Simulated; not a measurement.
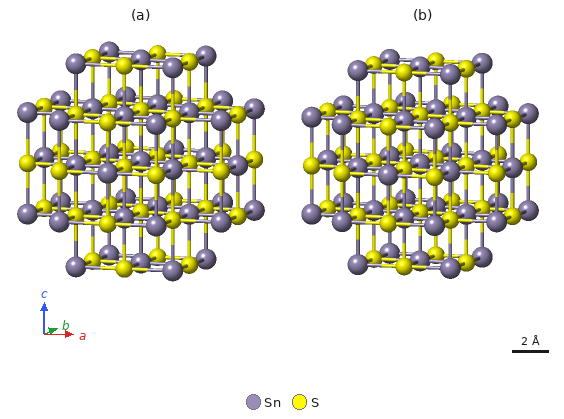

The structure of solid SnS (set up in Fm-3m) before (left) and after (right) a relaxation, at one scale.

A ball-and-stick model of the conventional cell (4 times the calculation's cell), seen slightly off an axis. Lengths and directions refer to the drawn axes.

Case: relaxed at 12 GPa.

All numbers below come from DFT LDA, scalar-relativistic, plane waves, PAW.

Input file:
```yaml
crystal:
  lattice:
    - [0.0, 2.8445139858, 2.8445139858]
    - [2.8445139858, 0.0, 2.8445139858]
    - [2.8445139858, 2.8445139858, 0.0]
  atoms:
    - { symbol: Sn, position: [0.5, 0.5, 0.5] }
    - { symbol: S, position: [0.0, 0.0, 0.0] }
basis:
  ecutwfc: 420
kpoints:
  mp_grid: { grid: [8, 8, 8] }
hamiltonian:
  xc: lda
scf:
  occupations: { method: fixed }
output:
  forces: true
  stress: true
  eigenvalues: true
relax:
  adjacent_minimum: "off"
  f_tol: 0.001
  max_steps: 60
  cell: { stress_tol: 0.02, p_target: 12.0 }
```

Run as
```bash
dft run input.yaml --threads 1 --pin off --max-ram 3072MiB --backend cpu --events-out ev --progress --plain --runs-dir out
```

### What changed between the two?

The energy rises by 0.197 eV per cell of the calculation in 3 accepted moves (4 points after the start). With the target pressure of 12 GPa, the enthalpy E + pV changes by −0.246 eV per cell of the calculation. All forces vanish by symmetry, so only the cell relaxes. Pressure: 0.01 GPa at the start and 11.99 GPa at the end. At 1 point the geometry stayed and the basis and grid were re-selected for the new cell (energy shift of 1.1 meV per cell of the calculation at most each time). The atoms keep their places relative to the cell (all moves are under 0.005 Å). The volume changes by −12.9 %, with a = b = c 5.689 → 5.434 Å (−4.5 %). Some distances before and after: Sn1–S2 2.845 → 2.717 Å. The space group stays Fm-3m (No. 225).

The LDA cell relaxation behind this (2 atoms in its input) took 4.7 s (wall time) on one thread of Arm Neoverse V2, with a peak memory of 0.29 GiB. The host was shared, so the time is rough. The program was a development build.
